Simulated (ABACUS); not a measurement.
# Ba: 7 runs along one coordinate

System: Ba (Im-3m, 1 atom in the cell).
Method: Kohn-Sham DFT of a periodic cell, PBE, PseudoDojo NC SR 0.4.1 PBE standard, no spin polarisation (ABACUS 3.10.1).

The 7 runs differ only in the geometry, by an even scaling of the cell at fixed fractional positions. The structure derives from an entry of the Crystallography Open Database.

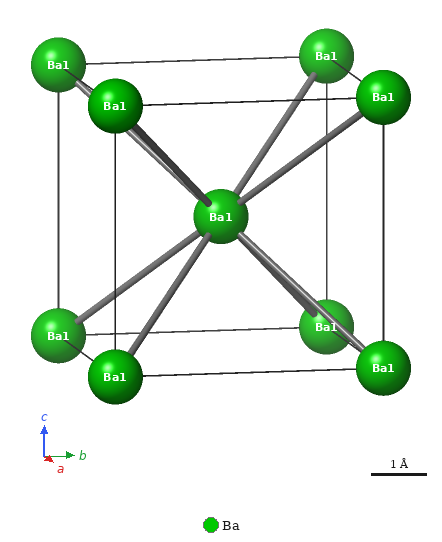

Figure 1. The structure of run 4 (ball-and-stick view of the cell 2 times as large as that of the calculation, set on its symmetry axes, seen slightly off an axis; atoms are numbered from 1 in the order of the input).

## Input of run 4
```
INPUT_PARAMETERS
suffix              Ba
calculation         scf
basis_type          lcao
pseudo_dir          ./
orbital_dir         ./
symmetry            1
dft_functional      pbe
ecutwfc             100
pseudo_rcut         10
nspin               1
nbands              9
ks_solver           genelpa
smearing_method     fd
smearing_sigma      0.00367493
scf_thr             1e-07
scf_nmax            100
mixing_type         broyden
mixing_beta         0.7
cal_force           1
cal_stress          1
out_mul             1
```

## File STRU of run 4
```
ATOMIC_SPECIES
Ba 137.3270 Ba.upf

NUMERICAL_ORBITAL
Ba_confined-atom_9au_3s2p2d.orb

LATTICE_CONSTANT
1.8897261246

LATTICE_VECTORS
-2.5065000000 2.5065000000 2.5065000000
2.5065000000 -2.5065000000 2.5065000000
2.5065000000 2.5065000000 -2.5065000000

ATOMIC_POSITIONS
Direct

Ba
0.0
1
0.0000000000 0.0000000000 0.0000000000 1 1 1
```

## File KPT of run 4
```
K_POINTS
0
Gamma
8 8 8 0 0 0
```

Command:
```bash
OMP_NUM_THREADS=1 mpirun -np 4 abacus > log
```

Run 5 differs from it as follows:
```diff
--2.5065000000 2.5065000000 2.5065000000
-2.5065000000 -2.5065000000 2.5065000000
-2.5065000000 2.5065000000 -2.5065000000
+-2.5230998215 2.5230998215 2.5230998215
+2.5230998215 -2.5230998215 2.5230998215
+2.5230998215 2.5230998215 -2.5230998215
```

## Results, with one run withheld

| run | volume per atom (Å³) | free energy per atom, from the lowest run given (meV) | pressure (GPa) |
| --- | --- | --- | --- |
| 1 | 59.209 | 7.34 | 0.68 |
| 2 | 60.469 | 3.04 | 0.42 |
| 3 | 61.729 | 0.65 | 0.19 |
| 4 | 62.989 | 0.00 | −0.02 |
| 5 | 64.249 | ? | ? |
| 6 | 65.508 | 3.27 | −0.38 |
| 7 | 66.768 | 6.91 | −0.54 |

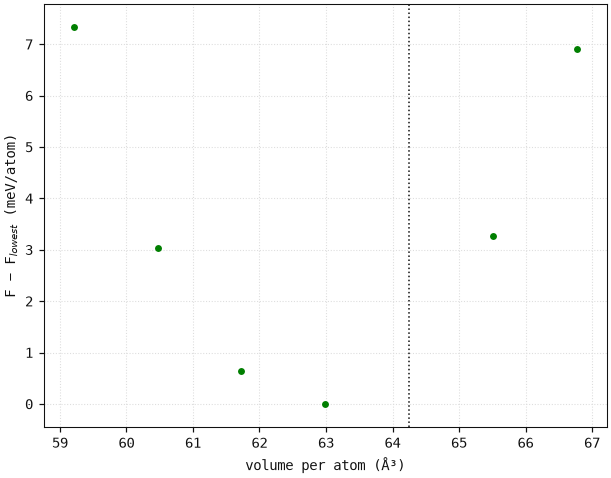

Figure 2. Free energy per atom of the runs given; the dotted line marks run 5.

What should run 5 give?

A cubic polynomial in V^(−2/3) (the Birch–Murnaghan form), fitted to the 6 runs given, misses them by under 0.01 meV per atom. With x = V^(−2/3) − 0.06337 Å⁻², it reads F = 0.0073532 + 259.62 x + 1.1108e+06 x² − 9.3169e+05 x³ (meV per atom). At run 5 it gives 0.92 meV per atom, and the run itself gives 0.92. The slope of the fit gives a pressure −dF/dV of −0.21 GPa there, and the run prints −0.21 GPa. The fit has its minimum at 62.860 Å³ per atom, where V d²F/dV² gives 10.1 GPa: the bulk modulus at this level, since symmetry fixes the shape and the positions.

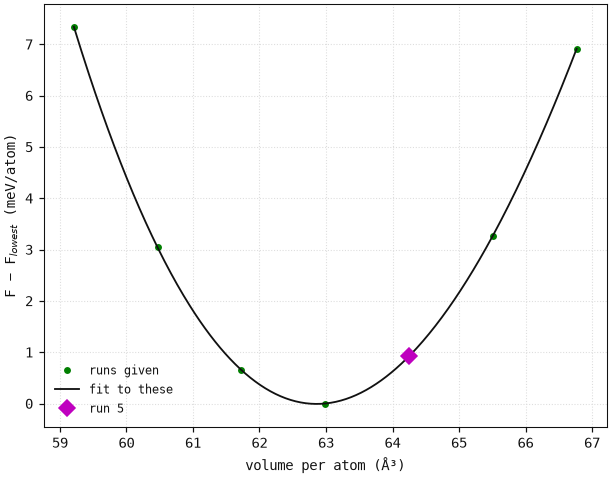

Figure 3. The fit and the withheld run.

## Some lines of the output (run 5)
```
[...]
                             Volume (A^3) = 64.2485
 E_Fermi        0.4226480238         5.7504213725
 E_Fermi        0.4231260616         5.7569254102
 E_Fermi        0.4235145197         5.7622106540
 E_Fermi        0.4235237663         5.7623364608
 E_Fermi        0.4235103076         5.7621533453
 E_Fermi        0.4235103963         5.7621545523
 E_Fermi        0.4235101406         5.7621510727
 E_KS(sigma->0) -56.1765375986       -764.3210052527
 E_Fermi        0.4235101210         5.7621508060
 final etot is -764.32489393 eV
 EFERMI = 5.762150806 eV
 TOTAL-PRESSURE: -2.104923 KBAR
 !FINAL_ETOT_IS -764.3248939252116543 eV
```

Notes: Points of doubt noted for this run: home made orbitals.

Wall time of the runs: PBE single point, 3.9 s; PBE equation of state (6 runs), 3.7 to 4.1 s each. They ran on 4 MPI ranks of AMD EPYC 7B13 (Zen 3). This isn't a like-for-like benchmark. The hosts were shared, so the times are rough.
